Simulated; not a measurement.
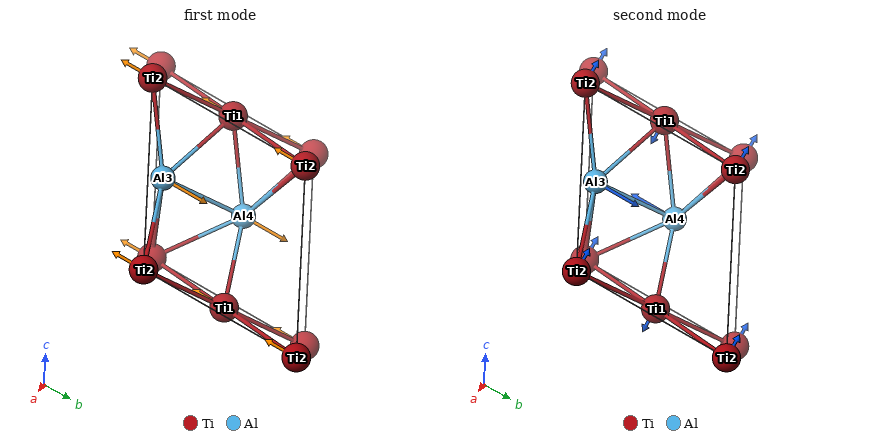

The system is TiAl (P-6m2, No. 187; 4 atoms in the cell); the picture shows the reference structure; its two panels give the patterns of the first and the second mode as arrows. 
- The energy is mapped over two normal modes frozen in (zone-centre modes of the 4-atom cell of this scan, which folds in the wave vector (0, 1/2, 1/2) of the primitive cell).
- First axis: amplitude of mode 6 (183 cm⁻¹), largest displacement. Second axis: amplitude of mode 11 (311 cm⁻¹), largest displacement.
- Nothing is relaxed (the cell and all other modes fixed).
- The grid has 5 × 5 points; 15 points were computed and 10 follow by symmetry.
- Points are written as (first, second).
- All energies are given in meV per cell relative to the lowest grid point.
- Level of theory: DFT PBEsol, scalar-relativistic, plane waves, PAW. Settings: cutoff 520 eV, k-mesh 16×16×16, gaussian smearing 0.15 eV, no spin polarisation.

Its coordinates:

```yaml
crystal:
  lattice:
    - [-2.84755, 0.00000, 0.00000]
    - [0.00000, 4.93210, 0.00000]
    - [1.42377, -2.46605, -4.61919]
  atoms:
    - { symbol: Ti, position: [0.50000, 0.50000, 0.00000] }
    - { symbol: Ti, position: [0.00000, 0.00000, 0.00000] }
    - { symbol: Al, position: [0.75000, 0.08333, 0.50000] }
    - { symbol: Al, position: [0.25000, 0.58333, 0.50000] }
```

Range: amplitude of mode 6 (183 cm⁻¹), largest displacement from −0.170 to 0.170 Å; amplitude of mode 11 (311 cm⁻¹), largest displacement from −0.114 to 0.114 Å.

Predict the map.

Answer. The lowest grid point is at (0.000 Å, 0.000 Å). No other kind of well shows on this grid. The highest grid point, (−0.170 Å, −0.114 Å), lies 354 meV above the lowest.

```csv
"second ↓, first →",−0.170,−0.085,0.000,0.085,0.170
0.114,354,207,155,179,251
0.057,222,82,38,68,147
0.000,179,41,0,33,114
−0.057,222,82,38,68,147
−0.114,354,207,155,179,251
```

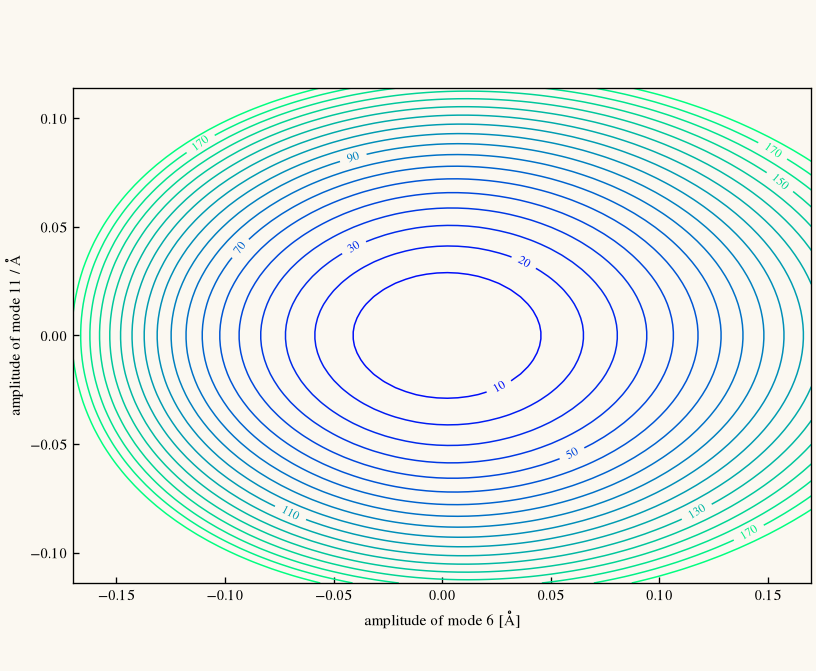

In the figure: contour lines labelled in meV (none above 180). Between grid points the surface is interpolated.

Each point was launched as `dft run input.yaml --threads 2 --pin off --max-ram 4096MiB --backend cpu --events-out ev --progress --plain --runs-dir out`. Time for the 15 points that were run: 22 min on 2 threads of Arm Neoverse N1, with other jobs on the host.

PAW datasets: the set soft_1.
